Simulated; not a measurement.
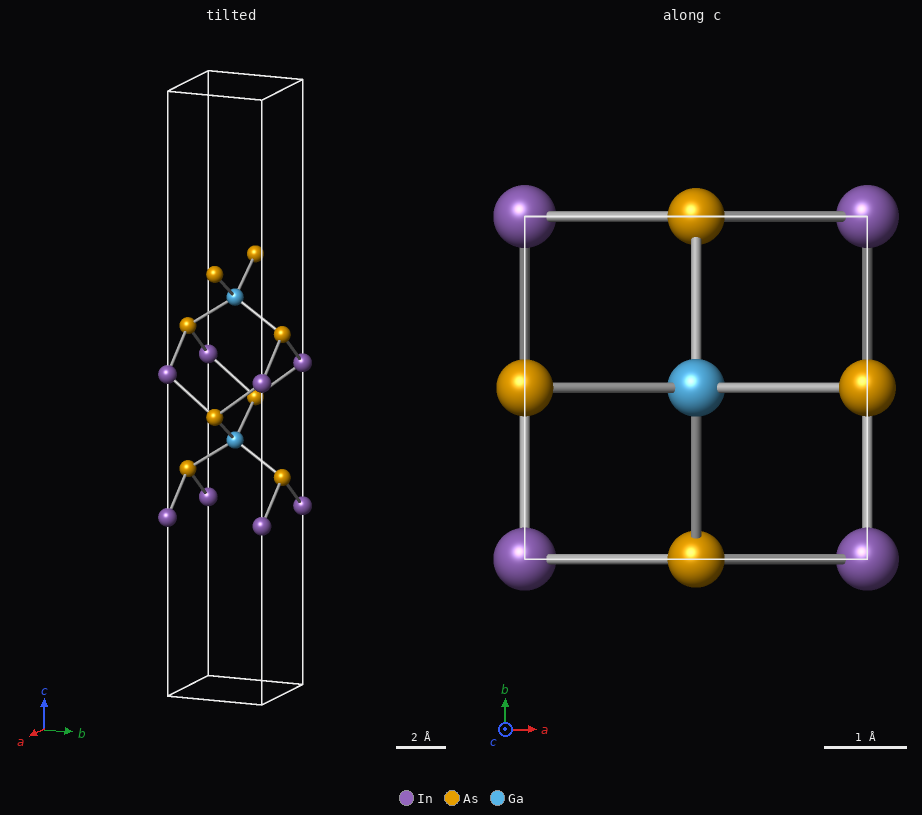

Structure drawing (ball-and-stick), viewed slightly off an axis and along the c axis. Lines trace the edges of the simulation cell.

Give a description of the structure.

Its composition is InGaAs2. Atoms per cell: 8 (2 In, 2 Ga, 4 As). Ga is coordinated by four As in a tetrahedral arrangement at about 2.5 Å. In takes two kinds of site: 1a with two As in a bent arrangement at about 2.7 Å; 1a with four As in a tetrahedral arrangement at about 2.7 Å. With all contacts inside bonding distance counted, the coordination numbers are As 2 to 4 (mean 3.5). The bonds build InGaAs2 layers parallel to (001).

The structure was taken from a structure listed in the Materials Project, from which, or from its relaxed cell, a slab was cut. Earlier steps of the study, as a rule a relaxation of our own, may have changed the cell and positions, so they can lie some per cent off the listed ones. It was the input of a calculation with the program.

Timing: the PBE single point behind this (8 atoms in its input) needed 2.1 min (wall time) on one thread of Arm Neoverse V2, with a peak memory of 0.89 GiB. The host was shared, so the time is rough. The program was a development build.
